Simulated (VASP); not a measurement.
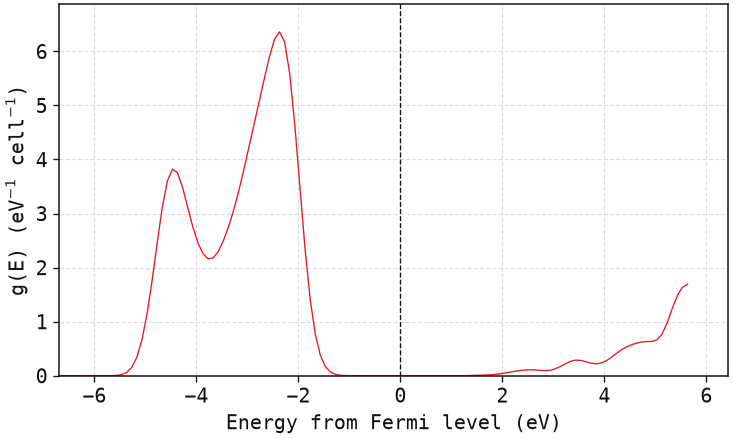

Density of states. Energies are counted from the Fermi level, put mid-gap where there is a gap. The DOS curve is built from the levels of the k mesh with Gaussians 0.55 eV wide, which also blur the band edges; ripples of that width can come from the mesh.

System: wurtzite MgO, space group P6_3mc (No. 186), 4 atoms in the cell; a = 3.299 Å, c = 5.012 Å (hexagonal axes).

VASP 6.6.1; PBEsol, VASP PAW PBE potentials, release 64 (Mg, O), no spin polarisation, no spin-orbit coupling, 9×9×6 k mesh, 520 eV cutoff.

> Metal or insulator, going by the density of states?

There is a gap; over the k points computed it is 3.37 eV (direct to within 0.02 eV).

> Where is the tallest peak of the filled states in the window?

Within the window shown, the tallest peak of the filled states lies 0.7 eV under the valence-band top, at about 6.4 states per eV and cell.

The PAW data sets were made with another functional. LDA, GGA and most meta-GGA functionals understate gaps. The usual form of MgO is rocksalt. The cell was relaxed beforehand with PBEsol.

Timing: the PBEsol band structure behind this (4 atoms in its input) took 2.4 min of wall time on one MPI rank of Intel Xeon Platinum 8375C (Ice Lake). Command: `mpirun -np 1 vasp_std > vasp.out`. The host was shared with other jobs.
